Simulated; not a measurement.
# Geometry relaxation, with input and output: V₄N (part 1 of 2)

System: V₄N (slab, 5 atoms in the cell).
Method: DFT PBEsol, scalar-relativistic, plane waves, PAW, no spin polarisation.

The structure derives from an entry of the Crystallography Open Database. The input holds or restrains some coordinates. It belongs to a series of runs on one base structure; here: N put at a top V site.

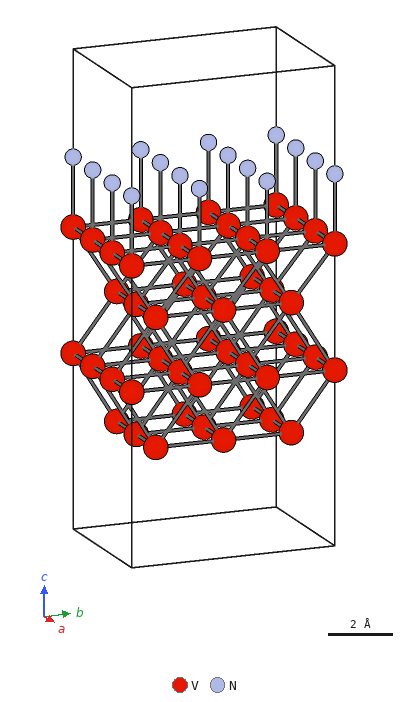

The input geometry (ball-and-stick view of the 3 × 3 repeat of the cell, with the vacuum cut short, seen slightly off an axis). An atom can appear more than once, as a periodic image. Near neighbours in the periodic cell (some may lie outside the picture): V has 6 V at 2.56 Å; V has 8 V at 2.47 to 2.56 Å; V has 1 N at 2.24 Å and 6 V at 2.47 to 2.56 Å; N has 1 V at 2.24 Å.

**Summary**

- outcome: converged under the restraints of the input
- electrons treated: 57
- free energy: −11915.7469 eV
- work function, top face: 7.96 eV
- work function, bottom face: 4.95 eV
- Fermi energy: 2.025 eV
- gap on the k-point mesh: none (metallic)
- final volume: 156.48 Å³
- work function (upper face): 7.96 eV
- largest force (length of the vector) at the end, held atoms and coordinates included: 0.332 eV/Å
- hardware: 1 thread of an Arm (aarch64) CPU, shared host
- wall time: 2.9 min
- peak memory: 0.46 GiB

The run has no spin polarisation, so a magnetic state may lie lower.

**Input**
```yaml
crystal:
  lattice:
    - [2.5624431093, 0.0, 0.0]
    - [-0.8541477031, 2.415894532, 0.0]
    - [0.0, 0.0, 25.2766781127]
  atoms:
    - { symbol: V, position: [0.5, 0.5, 0.3362783655] }
    - { symbol: V, position: [0.0, 0.0, 0.4190513481] }
    - { symbol: V, position: [0.5, 0.5, 0.5010379536] }
    - { symbol: V, position: [0.0, 0.0, 0.5791365444] }
    - { symbol: "N", position: [0.0, 0.0, 0.6677557843] }
basis:
  ecutwfc: 420
kpoints:
  mp_grid: { grid: [12, 12, 1] }
hamiltonian:
  xc: pbesol
scf:
  occupations: { method: gaussian, width: 0.1 }
output:
  forces: true
  eigenvalues: true
relax:
  adjacent_minimum: "off"
  f_tol: 0.03
  max_steps: 70
  constraints: [{ sites: [0, 1] }]
efield:
  axis: 3
  dipole_correction: true
```

**Output**
```
Engine: dft, aarch64-unknown-linux-gnu
Pseudopotentials: kind: paw
Pseudopotential: V, paw, valence charge 13, recommended cutoff 420 eV (normal), V.paw
Pseudopotential: N, paw, valence charge 5, recommended cutoff 420 eV (normal), N.paw
Functional definition: PBEsol
  exchange = pbesol_x
  correlation = pbesol_c
Crystal: 5 atoms, lattice volume = 156.478 Å³
Basis set: ecut = 420 eV, 3047 PW (Γ), exchange–correlation on 36×36×360 points (8 copies of the dense FFT grid, shifted against one another)
Bands: 35, of which v1, the nominal top of the filled ones, is band 29 counted from 1 (28 counted from 0)
Symmetry: 4 space group operations
Space group: Cmm2 (ITA 35), of the structure as read, at distance tolerance 5.4e-5 Å
k-points: 43 of 144
Non-local potential: V, projectors of the file, l = 0: 3, l = 1: 2, l = 2: 3, l = 3: 1
Non-local potential: N, projectors of the file, l = 0: 2, l = 1: 2, l = 2: 1
PAW form: soft (Blöchl's): semilocal exchange-correlation on the pseudo side does not see the compensation charge
PAW frozen core: V, regenerated for the run's functional, and the local potential with it (the file was generated under x = pbe(κ = 0.804, μ = 0.2195149727645171), c = pbe(β = 0.06672455060314922))
PAW frozen core: N, regenerated for the run's functional, and the local potential with it (the file was generated under x = pbe(κ = 0.804, μ = 0.2195149727645171), c = pbe(β = 0.06672455060314922))
PAW one-centre angular grid: V, 590 points (default); XC on 64 Gauss nodes
PAW one-centre angular grid: N, 110 points (default); XC on 64 Gauss nodes
Initial density: superposition of atomic densities (neutral atoms: chi_scale 0, normalization atom), corrected by the library's trained network
Initial wavefunctions: pseudopotential atomic-orbital guess
Functional: x = pbesol(κ = 0.804, μ = 0.12345679012345678), c = pbesol(β = 0.046)
SCF iter   1: F=—  HF=-11914.357549 eV  |F-HF|=—  |Δ(HF+E_count)|=         —  Δρ=3.28e-2  dr2=3.07e1  ethr=1.77e-3  p=-0.087 e·Å  D=-1.01e-1 V/Å  ΔV_dip=2.55 eV  dr2_dipole=1.25e1  V_vac-E_F(+/−)=7.80/5.25 eV  ⟨swp⟩=8.6  Hψ=7823  notcnv=0
efield: sawtooth ramp at fractional position 0.9520 (placed from the atoms, in the widest stretch of the axis that holds none; the zero of the levels goes with the place), width 0.1000; the density the first Hamiltonian is built on has a dipole p = -0.087 e·Å; the dipole correction subtracts the counter field D = -1.01e-1 V/Å, which shifts the + side's vacuum level by +2.55 eV against the − side's; the planar-averaged density in the ramp window peaks in size at 6.3e-5 e/Å³
preconditioner: auto → LDOS  [metal: Δε(μ)=0.016 eV  Ē_g=3.762 eV  σ=0.100 eV  W_gap=0.09  n_scr=18 (ndim 8)  ℏωp=14.8 eV  f_vac=0.541  D(μ)=7.13/eV (n_scr^D=58)  β→1.0]
SCF iter   2: F=—  HF=-11914.109839 eV  |F-HF|=—  |Δ(HF+E_count)|=   2.48e-1  Δρ=9.98e-3  dr2=5.78e-1  ethr=1.77e-3  p=-0.109 e·Å  D=-1.26e-1 V/Å  ΔV_dip=3.18 eV  dr2_dipole=1.84e-1  V_vac-E_F(+/−)=8.13/4.94 eV  ⟨swp⟩=2.6  Hψ=2466  notcnv=0  defer=38
SCF iter   3: F=—  HF=-11914.107910 eV  |F-HF|=—  |Δ(HF+E_count)|=   1.93e-3  Δρ=6.97e-3  dr2=1.44e-1  ethr=1.01e-3  p=-0.110 e·Å  D=-1.27e-1 V/Å  ΔV_dip=3.21 eV  dr2_dipole=3.31e-2  V_vac-E_F(+/−)=8.20/4.99 eV  ⟨swp⟩=2.5  Hψ=2233  notcnv=0  defer=38
SCF iter   4: F=—  HF=-11914.087710 eV  |F-HF|=—  |Δ(HF+E_count)|=   2.02e-2  Δρ=1.26e-3  dr2=5.34e-3  ethr=2.52e-4  p=-0.112 e·Å  D=-1.30e-1 V/Å  ΔV_dip=3.27 eV  dr2_dipole=9.87e-9  V_vac-E_F(+/−)=8.23/4.95 eV  ⟨swp⟩=2.6  Hψ=2477  notcnv=0  defer=41
SCF iter   5: F=—  HF=-11914.087854 eV  |F-HF|=—  |Δ(HF+E_count)|=   1.45e-4  Δρ=2.60e-4  dr2=3.62e-4  ethr=9.38e-6  p=-0.112 e·Å  D=-1.30e-1 V/Å  ΔV_dip=3.28 eV  dr2_dipole=9.57e-7  V_vac-E_F(+/−)=8.23/4.95 eV  ⟨swp⟩=2.7  Hψ=2143  notcnv=0  defer=40
SCF iter   6: F=-11914.087937 eV  HF=-11914.087949 eV  |F-HF|=1.27e-5  |Δ(HF+E_count)|=   9.50e-5  Δρ=9.86e-5  dr2=2.22e-5  ethr=3.95e-8  p=-0.112 e·Å  D=-1.30e-1 V/Å  ΔV_dip=3.28 eV  dr2_dipole=1.66e-7  V_vac-E_F(+/−)=8.23/4.95 eV  ⟨swp⟩=12.1  Hψ=8300  notcnv=0
SCF 1 converged in 6 iterations: F = -11914.087937 eV  dr2 = 2.22e-5
  greatest PAW one-centre occupation: 1.000 electrons in one spin orbital (limit 2), on the V atom at site 2 (counted from 0), in its partial waves of l = 0
relax step   1: F+E_penalty+E_count = -11914.08793671 eV  Δ(F+E_penalty+E_count) = +0.000e0 eV  max|allowed force component| = 3.974e0 eV/Å  Δτ_max = 0.0000 Å  (6 SCF iters, dr2 threshold 2.25e-5 eV, accepted)
Initial density: handed on by an earlier stage of this run
Initial wavefunctions: those handed on with the density
SCF iter   1: F=—  HF=-11915.570576 eV  |F-HF|=—  |Δ(HF+E_count)|=         —  Δρ=3.78e-2  dr2=1.41e1  ethr=3.10e-3  p=-0.112 e·Å  D=-1.30e-1 V/Å  ΔV_dip=3.28 eV  dr2_dipole=3.08e0  V_vac-E_F(+/−)=8.24/4.95 eV  ⟨swp⟩=5.1  Hψ=4360  notcnv=0  defer=15
efield: sawtooth ramp at fractional position 0.9520 (handed on by an earlier solve), width 0.1000; the density the first Hamiltonian is built on has a dipole p = -0.112 e·Å; the dipole correction subtracts the counter field D = -1.30e-1 V/Å, which shifts the + side's vacuum level by +3.28 eV against the − side's; the planar-averaged density in the ramp window peaks in size at 6.5e-6 e/Å³
preconditioner: auto → LDOS  [metal: Δε(μ)=0.022 eV  Ē_g=3.910 eV  σ=0.100 eV  W_gap=0.12  n_scr=18 (ndim 8)  ℏωp=14.8 eV  f_vac=0.546  D(μ)=6.49/eV (n_scr^D=50)  β→1.0]
SCF iter   2: F=—  HF=-11915.261911 eV  |F-HF|=—  |Δ(HF+E_count)|=   3.09e-1  Δρ=8.31e-3  dr2=1.42e-1  ethr=3.10e-3  p=-0.116 e·Å  D=-1.34e-1 V/Å  ΔV_dip=3.39 eV  dr2_dipole=1.15e-3  V_vac-E_F(+/−)=8.35/4.96 eV  ⟨swp⟩=2.0  Hψ=2406  notcnv=0  defer=33
SCF iter   3: F=—  HF=-11915.265702 eV  |F-HF|=—  |Δ(HF+E_count)|=   3.79e-3  Δρ=5.73e-3  dr2=9.20e-2  ethr=2.50e-4  p=-0.113 e·Å  D=-1.31e-1 V/Å  ΔV_dip=3.31 eV  dr2_dipole=1.42e-4  V_vac-E_F(+/−)=8.26/4.96 eV  ⟨swp⟩=3.1  Hψ=3351  notcnv=0  defer=37
SCF iter   4: F=—  HF=-11915.243018 eV  |F-HF|=—  |Δ(HF+E_count)|=   2.27e-2  Δρ=1.36e-3  dr2=6.95e-3  ethr=1.61e-4  p=-0.112 e·Å  D=-1.30e-1 V/Å  ΔV_dip=3.28 eV  dr2_dipole=3.51e-6  V_vac-E_F(+/−)=8.24/4.96 eV  ⟨swp⟩=2.1  Hψ=2446  notcnv=0  defer=40
SCF iter   5: F=—  HF=-11915.242577 eV  |F-HF|=—  |Δ(HF+E_count)|=   4.40e-4  Δρ=4.98e-4  dr2=6.97e-4  ethr=1.22e-5  p=-0.112 e·Å  D=-1.30e-1 V/Å  ΔV_dip=3.27 eV  dr2_dipole=7.70e-6  V_vac-E_F(+/−)=8.23/4.96 eV  ⟨swp⟩=2.1  Hψ=2083  notcnv=0  defer=39
SCF iter   6: F=—  HF=-11915.242576 eV  |F-HF|=—  |Δ(HF+E_count)|=   1.03e-6  Δρ=1.56e-4  dr2=6.50e-5  ethr=1.75e-7  p=-0.112 e·Å  D=-1.29e-1 V/Å  ΔV_dip=3.27 eV  dr2_dipole=2.59e-6  V_vac-E_F(+/−)=8.23/4.96 eV  ⟨swp⟩=11.0  Hψ=8187  notcnv=0
SCF iter   7: F=-11915.242572 eV  HF=-11915.242576 eV  |F-HF|=3.29e-6  |Δ(HF+E_count)|=   6.93e-7  Δρ=4.24e-5  dr2=5.56e-6  ethr=1.14e-7  p=-0.112 e·Å  D=-1.29e-1 V/Å  ΔV_dip=3.26 eV  dr2_dipole=2.62e-7  V_vac-E_F(+/−)=8.22/4.96 eV  ⟨swp⟩=6.3  Hψ=5481  notcnv=0
SCF 2 converged in 7 iterations: F = -11915.242572 eV  dr2 = 5.56e-6
  greatest PAW one-centre occupation: 1.000 electrons in one spin orbital (limit 2), on the V atom at site 3 (counted from 0), in its partial waves of l = 0
relax step   2: F+E_penalty+E_count = -11915.24257223 eV  Δ(F+E_penalty+E_count) = -1.155e0 eV  max|allowed force component| = 3.354e0 eV/Å  Δτ_max = 0.1951 Å  (7 SCF iters, dr2 threshold 1.00e-4 eV, accepted)
SCF iter   1: F=—  HF=-11917.028829 eV  |F-HF|=—  |Δ(HF+E_count)|=         —  Δρ=6.26e-2  dr2=4.00e1  ethr=3.10e-3  p=-0.112 e·Å  D=-1.29e-1 V/Å  ΔV_dip=3.26 eV  dr2_dipole=9.55e0  V_vac-E_F(+/−)=8.27/5.01 eV  ⟨swp⟩=5.8  Hψ=5540  notcnv=0  defer=22
efield: sawtooth ramp at fractional position 0.9520 (handed on by an earlier solve), width 0.1000; the density the first Hamiltonian is built on has a dipole p = -0.112 e·Å; the dipole correction subtracts the counter field D = -1.29e-1 V/Å, which shifts the + side's vacuum level by +3.26 eV against the − side's; the planar-averaged density in the ramp window peaks in size at 4.2e-6 e/Å³
preconditioner: auto → LDOS  [metal: Δε(μ)=0.012 eV  Ē_g=4.376 eV  σ=0.100 eV  W_gap=0.06  n_scr=18 (ndim 8)  ℏωp=14.8 eV  f_vac=0.553  D(μ)=5.65/eV (n_scr^D=20)  β→1.0]
SCF iter   2: F=—  HF=-11921.558038 eV  |F-HF|=—  |Δ(HF+E_count)|=    4.53e0  Δρ=1.28e-1  dr2=2.86e2  ethr=3.10e-3  p=-0.182 e·Å  D=-2.10e-1 V/Å  ΔV_dip=5.31 eV  dr2_dipole=1.20e2  V_vac-E_F(+/−)=9.66/4.35 eV  ⟨swp⟩=4.0  Hψ=3618  notcnv=0  defer=41  recentre
SCF iter   3: F=—  HF=-11916.142569 eV  |F-HF|=—  |Δ(HF+E_count)|=    5.42e0  Δρ=3.84e-2  dr2=2.73e1  ethr=3.10e-3  p=-0.079 e·Å  D=-9.16e-2 V/Å  ΔV_dip=2.32 eV  dr2_dipole=1.20e1  V_vac-E_F(+/−)=7.45/5.14 eV  ⟨swp⟩=2.9  Hψ=3421  notcnv=0  defer=59
SCF iter   4: F=—  HF=-11915.654368 eV  |F-HF|=—  |Δ(HF+E_count)|=   4.88e-1  Δρ=1.58e-2  dr2=5.71e0  ethr=3.10e-3  p=-0.082 e·Å  D=-9.45e-2 V/Å  ΔV_dip=2.39 eV  dr2_dipole=2.61e0  V_vac-E_F(+/−)=7.41/5.02 eV  ⟨swp⟩=2.1  Hψ=2195  notcnv=0  defer=30
SCF iter   5: F=—  HF=-11915.587574 eV  |F-HF|=—  |Δ(HF+E_count)|=   6.68e-2  Δρ=7.95e-3  dr2=2.08e-1  ethr=3.10e-3  p=-0.098 e·Å  D=-1.14e-1 V/Å  ΔV_dip=2.88 eV  dr2_dipole=6.08e-2  V_vac-E_F(+/−)=7.79/4.92 eV  ⟨swp⟩=1.6  Hψ=1666  notcnv=0  defer=28
SCF iter   6: F=—  HF=-11915.579585 eV  |F-HF|=—  |Δ(HF+E_count)|=   7.99e-3  Δρ=4.88e-3  dr2=3.24e-1  ethr=3.64e-4  p=-0.100 e·Å  D=-1.16e-1 V/Å  ΔV_dip=2.92 eV  dr2_dipole=1.26e-1  V_vac-E_F(+/−)=7.86/4.93 eV  ⟨swp⟩=2.1  Hψ=2326  notcnv=0  defer=34
SCF iter   7: F=—  HF=-11915.575379 eV  |F-HF|=—  |Δ(HF+E_count)|=   4.21e-3  Δρ=2.37e-3  dr2=7.00e-2  ethr=3.64e-4  p=-0.100 e·Å  D=-1.15e-1 V/Å  ΔV_dip=2.92 eV  dr2_dipole=2.74e-2  V_vac-E_F(+/−)=7.85/4.93 eV  ⟨swp⟩=1.2  Hψ=1584  notcnv=0  defer=34
SCF iter   8: F=—  HF=-11915.574382 eV  |F-HF|=—  |Δ(HF+E_count)|=   9.96e-4  Δρ=9.25e-4  dr2=6.22e-3  ethr=1.23e-4  p=-0.101 e·Å  D=-1.16e-1 V/Å  ΔV_dip=2.94 eV  dr2_dipole=2.17e-3  V_vac-E_F(+/−)=7.86/4.92 eV  ⟨swp⟩=1.3  Hψ=1586  notcnv=0  defer=34
SCF iter   9: F=—  HF=-11915.574094 eV  |F-HF|=—  |Δ(HF+E_count)|=   2.88e-4  Δρ=1.34e-4  dr2=3.13e-4  ethr=1.09e-5  p=-0.100 e·Å  D=-1.16e-1 V/Å  ΔV_dip=2.94 eV  dr2_dipole=1.37e-4  V_vac-E_F(+/−)=7.86/4.93 eV  ⟨swp⟩=2.0  Hψ=1958  notcnv=0  defer=34
SCF iter  10: F=-11915.574085 eV  HF=-11915.574093 eV  |F-HF|=7.58e-6  |Δ(HF+E_count)|=   1.18e-6  Δρ=2.39e-5  dr2=5.92e-6  ethr=1.75e-7  p=-0.101 e·Å  D=-1.16e-1 V/Å  ΔV_dip=2.94 eV  dr2_dipole=2.21e-6  V_vac-E_F(+/−)=7.87/4.92 eV  ⟨swp⟩=11.6  Hψ=7531  notcnv=0
SCF 3 converged in 10 iterations: F = -11915.574085 eV  dr2 = 5.92e-6
  greatest PAW one-centre occupation: 1.000 electrons in one spin orbital (limit 2), on the V atom at site 1 (counted from 0), in its partial waves of l = 0
relax step   3: F+E_penalty+E_count = -11915.57408523 eV  Δ(F+E_penalty+E_count) = -3.315e-1 eV  max|allowed force component| = 3.060e0 eV/Å  Δτ_max = 0.1949 Å  (10 SCF iters, dr2 threshold 1.00e-4 eV, accepted)
```
